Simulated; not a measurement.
ZrN: single-point calculation

The run: single-point calculation of ZrN (Fm-3m, 2 atoms in the cell). Method and program: DFT PBE, scalar-relativistic, plane waves, PAW, no spin polarisation.

The structure derives from an entry of the Crystallography Open Database. It belongs to a series of runs on one base structure; here: bulk in the cell of the (1 1 0) plane. Figures and captions count atoms from 1; the log counts them from 0 in places.

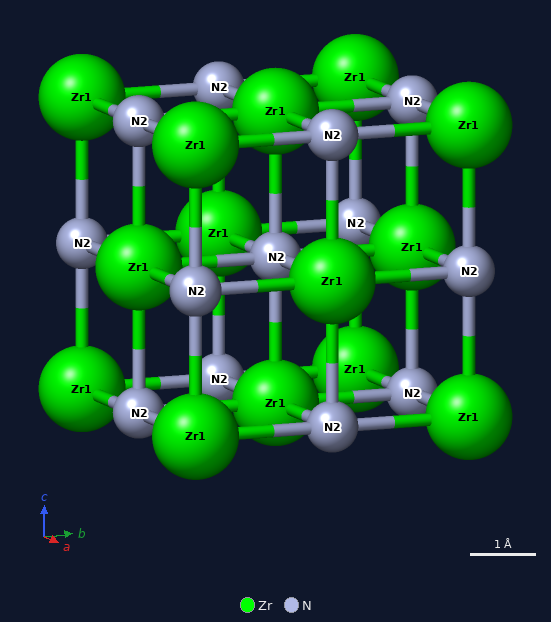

*The structure as given in the input (ball-and-stick view of the cell 4 times as large as that of the calculation, set on its symmetry axes, seen slightly off an axis; atoms are numbered from 1 in the order of the input). An atom can appear more than once, as a periodic image.*

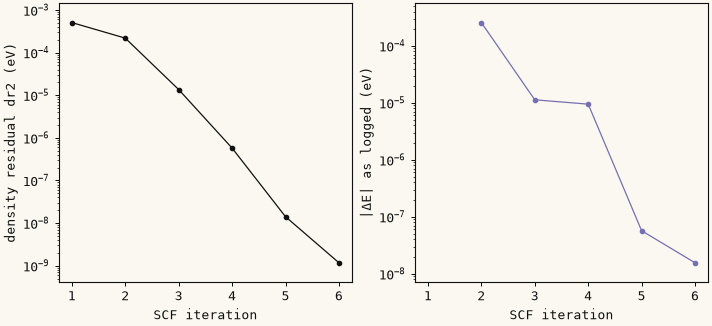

*Convergence of the self-consistent field: density residual dr2 and size of the energy change against the SCF iteration.*

The residual falls at every step.

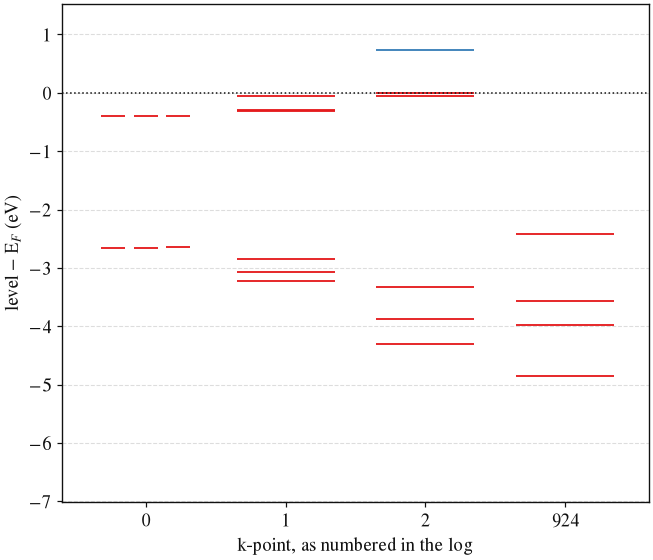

*Kohn–Sham levels near the Fermi level (dotted) at the few k-points that the log prints; levels within 0.02 eV of each other stand side by side.*

The system is metallic on the full mesh.

These pictures come from the run below.

Input
```yaml
crystal:
  lattice:
    - [3.2489094157, 0.0, 0.0]
    - [0.0, 4.5946517586, 0.0]
    - [1.6244547079, 2.2973258793, 1.6244547079]
  atoms:
    - { symbol: Zr, position: [0.0, 0.0, 0.0] }
    - { symbol: "N", position: [0.0, 0.5, 0.0] }
basis:
  ecutwfc: 420
kpoints:
  mp_grid: { grid: [11, 8, 21] }
hamiltonian:
  xc: pbe
scf:
  occupations: { method: gaussian, width: 0.1 }
output:
  forces: true
  stress: true
  eigenvalues: true
```

Launch command:
```bash
dft run input.yaml --threads 1 --pin off --max-ram 2560MiB --backend cpu --events-out ev --progress --plain --runs-dir out
```

What the program printed
```
Warning: crystal.symmetry: narrowed to the stabiliser of the k-point mesh — unitary ops 48 → 2; excluded 46 operations that carry a point of the 11×8×21 mesh (shift [0, 0, 0]) off the mesh (the run samples exactly the mesh kpoints.mp_grid names, as under crystal.symmetry.detect: false, and its converged state has the mesh's symmetry, not the crystal's; ε∞, the Born charges and the force constants of a linear response (`dielectric:` by the response, `phonons.method: dfpt`) are averaged over those of the crystal's operations that the state keeps within a tolerance, where `mesh_tensors`, `unaveraged_element` or `gamma_mean_max_change_ev_ang2` stands beside them; a row that `dielectric.field_direction` solves alone is averaged likewise, with nothing beside; a Γ-centred mesh of equal divisions is mapped onto itself by every operation and keeps the whole group, as does a half-shifted one under kpoints.further_shifts: images)
Engine: dft, x86_64-unknown-linux-gnu
Pseudopotentials: kind: paw
Pseudopotential: Zr, paw, valence charge 12, recommended cutoff 420 eV (normal), Zr.paw
Pseudopotential: N, paw, valence charge 5, recommended cutoff 420 eV (normal), N.paw
Functional definition: PBE
  parameter kappa = 0.804
  parameter beta = 0.06672455060314922
  exchange = pbe_x(kappa = kappa, mu = beta*pi^2/3)
  correlation = pbe_c(beta = beta)
Crystal: 2 atoms, lattice volume = 24.249 Å³
Basis set: ecut = 420 eV, 459 PW (Γ), exchange–correlation on 48×64×48 points (8 copies of the dense FFT grid, shifted against one another)
Bands: 13, of which v1, the nominal top of the filled ones, is band 9 counted from 1 (8 counted from 0)
Symmetry: 2 space group operations
k-points: 925 of 1848
Non-local potential: Zr, projectors of the file, l = 0: 3, l = 1: 2, l = 2: 2, l = 3: 2
Non-local potential: N, projectors of the file, l = 0: 2, l = 1: 2, l = 2: 1
PAW form: soft (Blöchl's): semilocal exchange-correlation on the pseudo side does not see the compensation charge
PAW one-centre angular grid: Zr, 590 points (default); XC on 64 Gauss nodes
PAW one-centre angular grid: N, 110 points (default); XC on 64 Gauss nodes
Initial density: superposition of atomic densities (neutral atoms: chi_scale 0, normalization atom), corrected by the library's trained network
Initial wavefunctions: pseudopotential atomic-orbital guess
Functional: x = pbe(κ = 0.804, μ = 0.2195149727645171), c = pbe(β = 0.06672455060314922)
SCF iter   1: F=—  HF=-4571.308389 eV  |F-HF|=—  |Δ(HF+E_count)|=         —  Δρ=1.35e-3  dr2=5.08e-4  ethr=1.77e-3  ⟨swp⟩=5.0  Hψ=58215  notcnv=0
preconditioner: auto → none  [metal: Δε(μ)=0.016 eV  Ē_g=18.816 eV  σ=0.100 eV  W_gap=0.09  n_scr=8 (ndim 8)  ℏωp=29.2 eV  f_vac=0.000  D(μ)=0.75/eV (n_scr^D=8)  sad-step TF]
SCF iter   2: F=—  HF=-4571.308133 eV  |F-HF|=—  |Δ(HF+E_count)|=   2.56e-4  Δρ=8.49e-4  dr2=2.19e-4  ethr=2.99e-6  ⟨swp⟩=2.5  Hψ=25773  notcnv=0
SCF iter   3: F=—  HF=-4571.308122 eV  |F-HF|=—  |Δ(HF+E_count)|=   1.13e-5  Δρ=2.55e-4  dr2=1.36e-5  ethr=1.29e-6  ⟨swp⟩=2.1  Hψ=14650  notcnv=0
SCF iter   4: F=—  HF=-4571.308113 eV  |F-HF|=—  |Δ(HF+E_count)|=   9.48e-6  Δρ=5.72e-5  dr2=5.75e-7  ethr=8.01e-8  ⟨swp⟩=2.1  Hψ=19314  notcnv=0
iter 5 did not close the SCF: its close was put off for the readings that it lacked (scf_convergence_deferred on its scf_iter line)
SCF iter   5: F=-4571.308113 eV  HF=-4571.308113 eV  |F-HF|=7.80e-9  |Δ(HF+E_count)|=   5.70e-8  Δρ=9.94e-6  dr2=1.41e-8  ethr=3.38e-9  ⟨swp⟩=2.0  Hψ=19559  notcnv=0
SCF iter   6: F=-4571.308113 eV  HF=-4571.308113 eV  |F-HF|=7.50e-10  |Δ(HF+E_count)|=   1.56e-8  Δρ=2.80e-6  dr2=1.17e-9  ethr=8.27e-11  ⟨swp⟩=3.1  Hψ=40534  notcnv=0
SCF 1 converged in 6 iterations: F = -4571.308113 eV  dr2 = 1.17e-9
  greatest PAW one-centre occupation: 0.995 electrons in one spin orbital (limit 2), on the Zr atom at site 0 (counted from 0), in its partial waves of l = 0
SCF converged after 6 iterations
Free energy (F): -4571.308113 eV
Harris-Foulkes:  -4571.308113 eV  (|F-HF|=7.50e-10)
Internal energy: -4571.304343 eV  (E = F + TS)
E sigma→0 (E₀):  -4571.306228 eV
Entropy (-TS):   -0.003770 eV (-1.885 meV/atom)
Fermi energy:    17.566680 eV
--- Per-component energies (eV) ---
  E_band       = -27.946075
  E_kinetic    = 467.164226
  E_local      = -626.524264  (includes V_loc(G=0)·N_el)
  E_nonlocal   = 123.144532
  E_hartree    = 188.574927
  E_xc         = -224.168902
  E_vxc        = -270.613558  (∫ρ·V_xc dr)
  E_paw        = -3080.404002  (= ΣΔE_a)
  E_vpaw       = -98.266224  (= ΣTr[D̂ρ^β])
  E_aug_tail   = 0.000118  (compensation charges beyond the density's cutoff)
  E_ewald      = -1419.090977
  E_smearing   = -0.003770  (= −TS)
  E_closure    = 0.000000  (closes the sum)
  Σ components = -4571.308113   (vs F -4571.308113, Δ=0.00e0)
--- Forces (eV/Å), atoms counted from 1 ---
  atom   1  Zr     0.00000000     0.00000000     0.00000000
  atom   2  N      0.00000000     0.00000000     0.00000000
  max |Σ_I F_I| component: 0.00e0 eV/Å
--- Stress (GPa, compression-positive) ---
       -0.066847       0.072155      -0.026376
        0.072155       0.098445       0.181717
       -0.026376       0.181717       0.079854
  P = ⅓ Tr σ = 0.0372 GPa (0.372 kbar)
--- Band table (eV; the first three rows and the last of 925) ---
  k-point 0: bands = ["-32.0408", "-9.6706", "-9.6691", "-9.6685", "1.3095", "14.9151", "14.9162", "14.9168", "17.1656", "17.1659", "17.1670", "19.1315", "19.1328"]
  k-point 1: bands = ["-32.0329", "-9.7373", "-9.6864", "-9.6697", "1.4300", "14.3473", "14.4983", "14.7141", "17.2535", "17.2752", "17.5208", "19.3475", "19.7415"]
  k-point 2: bands = ["-32.0107", "-9.9162", "-9.7338", "-9.6733", "1.7564", "13.2559", "13.6908", "14.2418", "17.5134", "17.5567", "18.3061", "19.7231", "21.1003"]
  k-point 924: bands = ["-31.8653", "-10.5340", "-10.0346", "-10.0062", "1.9914", "12.7213", "13.5883", "13.9935", "15.1417", "21.1861", "21.7206", "21.9635", "22.5702"]
```

Summary

| quantity | value |
| --- | --- |
| outcome | converged |
| space group (tolerance 0.01 Å) | Fm-3m (225) |
| electrons treated | 17 |
| free energy | −4571.3081 eV |
| Fermi energy | 17.567 eV |
| gap on the k-point mesh | none (metallic) |
| pressure | 0.04 GPa |
| largest force (length of the vector) | under 0.001 eV/Å |
| hardware | 1 thread of Oxide Virtual Turin-like (Zen 5), 32 GiB of memory available, shared host |
| wall time | 6.3 s |
| peak memory | 0.59 GiB |

Notes

Warnings of the run: the k-point mesh lowers the symmetry that the run can use. The cell holds an odd number of electrons but the run has no spin polarisation.
